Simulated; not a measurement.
**BN: density, localisation and related maps**

Input file:

```
crystal:
  lattice:
    - [2.5439665234, 0.0, 0.0]
    - [-1.2719832617, 2.2031396356, 0.0]
    - [0.0, 0.0, 8.4154898692]
  atoms:
    - { symbol: B, position: [0.7000661525, 0.3333333333, 0.4998997955] }
    - { symbol: B, position: [0.6332671809, 0.3333333333, 0.9998997955] }
    - { symbol: B, position: [0.3252206053, 0.6666666667, 0.2498997955] }
    - { symbol: B, position: [0.3414460614, 0.6666666667, 0.7498997955] }
    - { symbol: "N", position: [0.6666666667, 0.3333333333, 0.3126002045] }
    - { symbol: "N", position: [0.6666666667, 0.3333333333, 0.8126002045] }
    - { symbol: "N", position: [0.2979555093, 0.6666666667, 0.0626002045] }
    - { symbol: "N", position: [0.3687111574, 0.6666666667, 0.5626002045] }
basis:
  ecutwfc: 500
kpoints:
  mp_grid: { grid: [12, 12, 4] }
hamiltonian:
  xc: r2scan
scf:
  occupations: { method: gaussian, width: 0.05 }
output:
  forces: true
  stress: true
  eigenvalues: true
  write_density: true
  write_potential: true
  elf: true
  volumetric_format: npy
```

Run with:

```sh
dft run input.yaml --threads 2 --pin off --max-ram 5120MiB --backend cpu --events-out ev --progress --plain --runs-dir out
```

Below, planes, directions and counts refer to the conventional cell (a = 4.41 Å, b = 2.54 Å, c = 8.42 Å, α = 90.00°, β = 90.00°, γ = 90.00°).

Space group Cc; a cell that goes back to a database of computed crystals (as listed there, or changed since), not necessarily the ambient phase; not relaxed (largest force 0.6 eV/Å).

The calculation used DFT r2SCAN, scalar-relativistic, plane waves, PAW.

The density is the valence pseudo-density of a PAW calculation; it isn't the true density close to the nuclei.

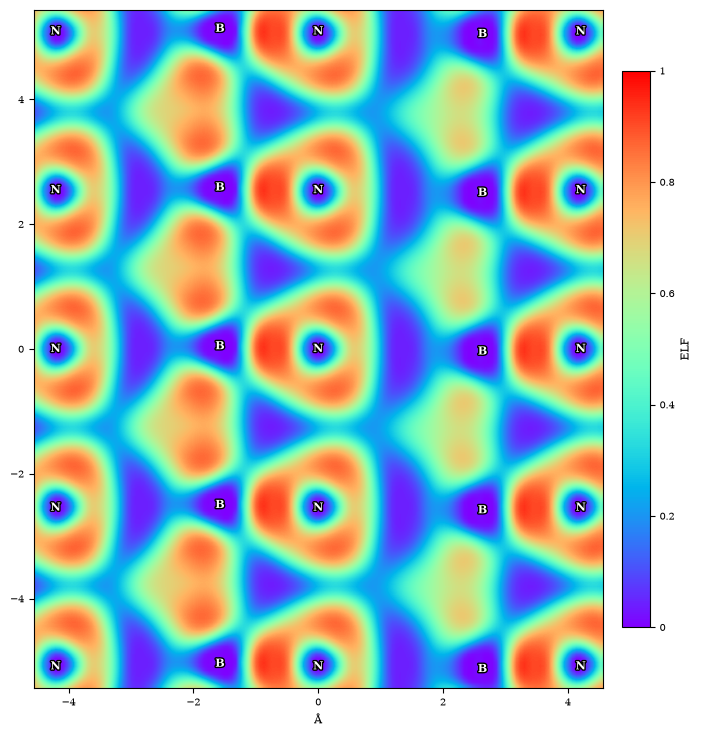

Figure 1. ELF on the (11̄0) plane of the conventional cell.

> What does the map show?

- The plane passes through B and N nuclei.
- Atoms just off the plane (B, 0.7 Å away and N, 0.7 Å away) can leave unmarked features too.

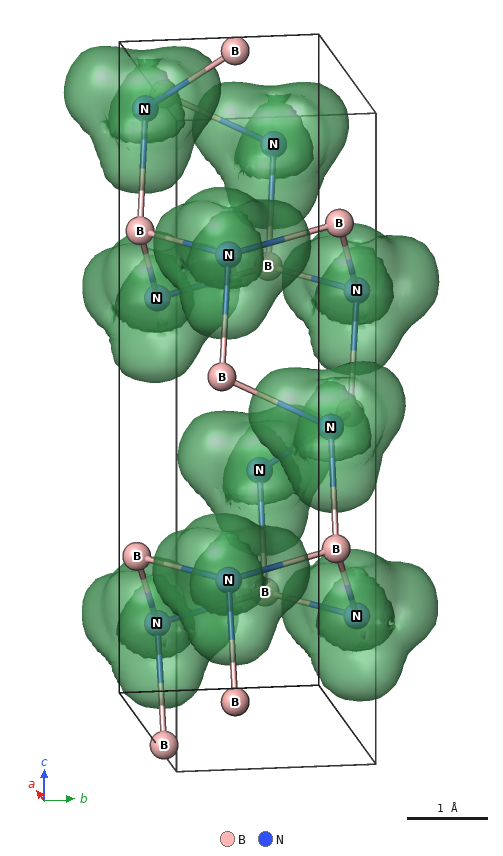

Figure 2. Isosurface of the ELF at 0.7 (green), seen at an oblique angle. Only the valence region is drawn (cores and ρ < 0.01 e/Å³ removed). Sticks mark near contacts.

> Identify the bonds, lone pairs and shells in this picture.

The ELF exceeds this value in eight regions on N in which the atom's valence shell and bonds are merged, counted in one cell of 16 atoms. Regions shared between cells count once.


B–N (1.54 Å): the ELF peaks at about 0.95 between the atoms, as expected for a polar covalent bond.

> Metal or insulator at this level of theory?

It is gapped, with a Kohn–Sham gap of 5.7 eV at the computed k-points (the band edges may lie off the mesh, which would make the gap smaller).

Cost: the r2SCAN single point behind this (8 atoms in its input) took 12 s on 2 threads of Intel Xeon 6975P-C (Granite Rapids), with a peak memory of 0.62 GiB. The host was shared, and the program was a development build.
